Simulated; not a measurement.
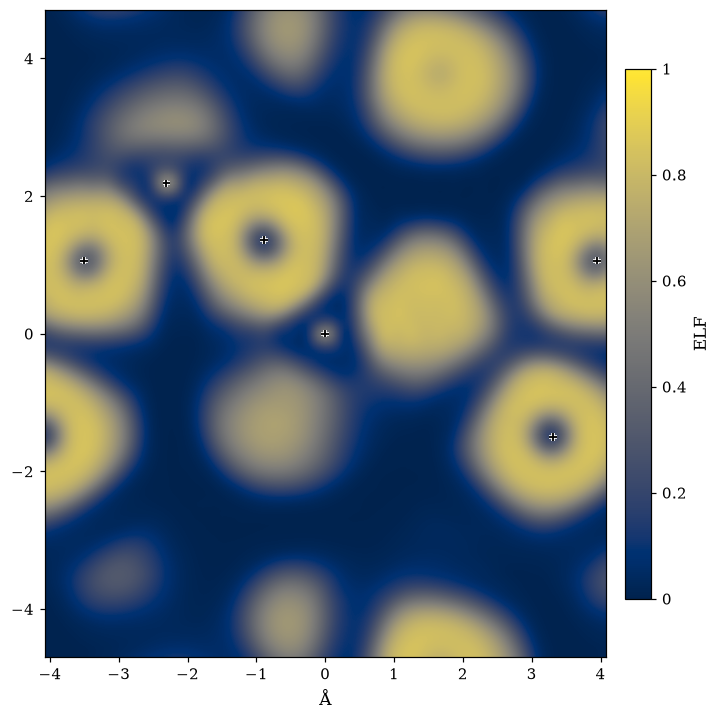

The electron localisation function on a plane through atoms (crosses mark nuclei in the plane).

All numbers below come from DFT PBE, scalar-relativistic, plane waves, PAW.

Candidates:
A. NaSn4S8 (cell charge +1, with a compensating background) (cell with a defect), a = 6.83 Å, b = 7.41 Å, c = 7.41 Å, α = 120.00°, β = 90.00°, γ = 90.00°. 
B. Si9O17 (cell with a defect), a = 7.45 Å, b = 7.45 Å, c = 7.45 Å, α = 71.35°, β = 71.35°, γ = 71.35°. 

Which candidate gave the map?

Answer. Candidate B: Si9O17 on the (011) plane of the calculation cell, which holds Si and O. Si–O (1.63 Å): the ELF peaks at about 0.85 between the atoms; a short, strongly polar bond.

Of two timed runs behind this (PBE relaxation), the shorter took 6.3 s of wall time and the longer 27 s, on 4 threads of Intel Xeon 6975P-C (Granite Rapids) or Intel Xeon Platinum 8488C (Sapphire Rapids). Shared hosts; development build.
